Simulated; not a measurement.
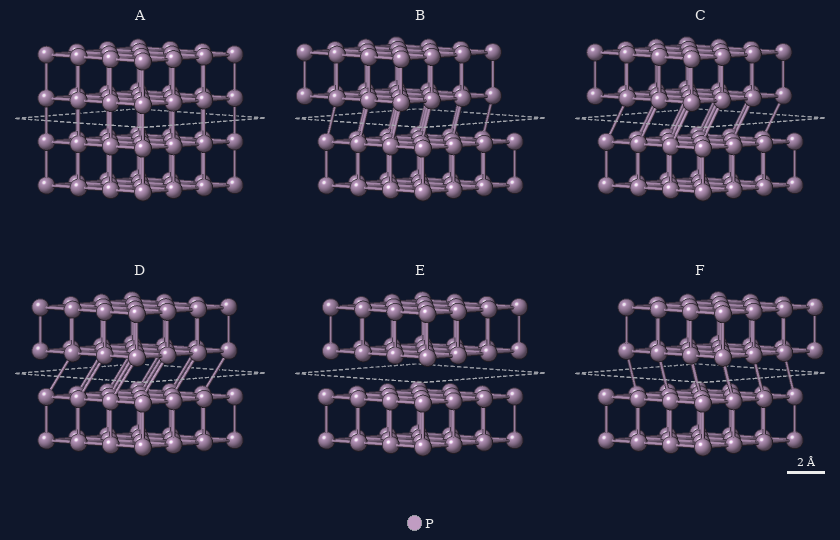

A scan of a crystal of P (P2/m) along one coordinate. A ball-and-stick model of the layers on both sides of the dashed plane, seen from the side, nearly along that plane.

The calculation used an electronic-structure code, DFT r2SCAN, scalar-relativistic, plane waves, PAW. Settings: plane-wave cutoff 500 eV; k-point mesh 24 × 24 × 6; occupations gaussian; smearing width 0.15 eV; no spin polarisation. Energies (free energies at the smearing named) are counted from the relaxed crystal.

Question: Which coordinate changes from frame to frame?

Answer: The crystal above a cut along the (0 0 1) plane of the conventional cell (between a plane of P below and one of P above, 2.41 Å apart) is slid rigidly by fractions of an in-plane lattice vector 3.46 Å long (a generalised stacking fault). In the frames the slip is 0.00 (A), 0.167 (B), 0.333 (C), 0.417 (D), 0.583 (E), 0.833 (F). One cut stands in each cell, which starts 9.6 Å high; nothing is relaxed, and the dashed outline marks the cut. Their energies are 0 mJ/m², 491 mJ/m², 1348 mJ/m², 1545 mJ/m², 1548 mJ/m², 485 mJ/m².

Time and hardware: 10 of the runs behind this (r2SCAN single point; inputs of 4 atoms) needed 15 to 41 s of wall time each (median 32 s), on 2 threads of AMD EPYC 9R45 (Zen 5). The hosts were shared, so the times are rough. The program was a development build.
